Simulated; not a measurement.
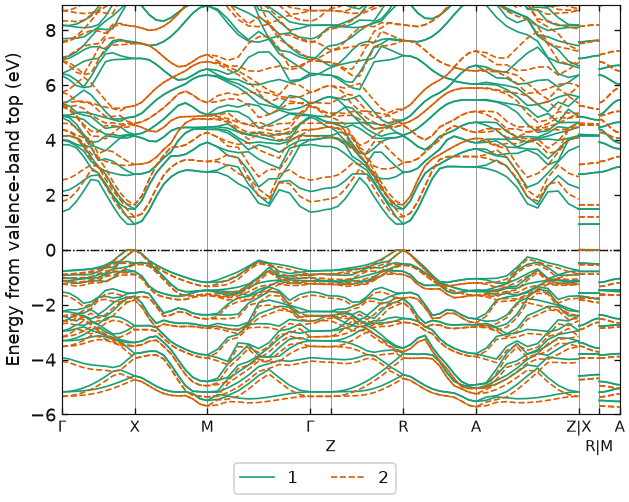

Band structures of Bi₂S₂O, space group P4/nmm (No. 129), 10 atoms in the cell (a = 3.954 Å, c = 14.051 Å (tetragonal axes)), by two methods on the same cell. Each is counted from its own valence-band top.

Which curve is which? The methods: PBEsol, r2SCAN.

1 is PBEsol; 2 is r2SCAN. PBEsol gives a gap of 0.93 eV along the path and r2SCAN gives a gap of 1.19 eV along the path.

Settings. PBEsol: built-in PAW, no spin polarisation, no spin-orbit coupling, 7×7×2 k mesh, 420 eV cutoff, Fermi-Dirac smearing of 0.05 eV. r2SCAN: built-in PAW, no spin polarisation, no spin-orbit coupling, 7×7×2 k mesh, 500 eV cutoff, Fermi-Dirac smearing of 0.05 eV.

Spin-orbit coupling is left out, which matters for Bi. The PAW data sets were made with another functional. The cell comes from a database of computed structures, and whether it is the stable form of this composition wasn't checked.

Wall-clock times with 10 atoms in the input: PBEsol band structure, 19 s; r2SCAN band structure, 21 s. They ran on 4 threads of AMD EPYC 7R43 (Zen 3). Each time covers all that its run computed. The hosts were shared, and the program was a development build.
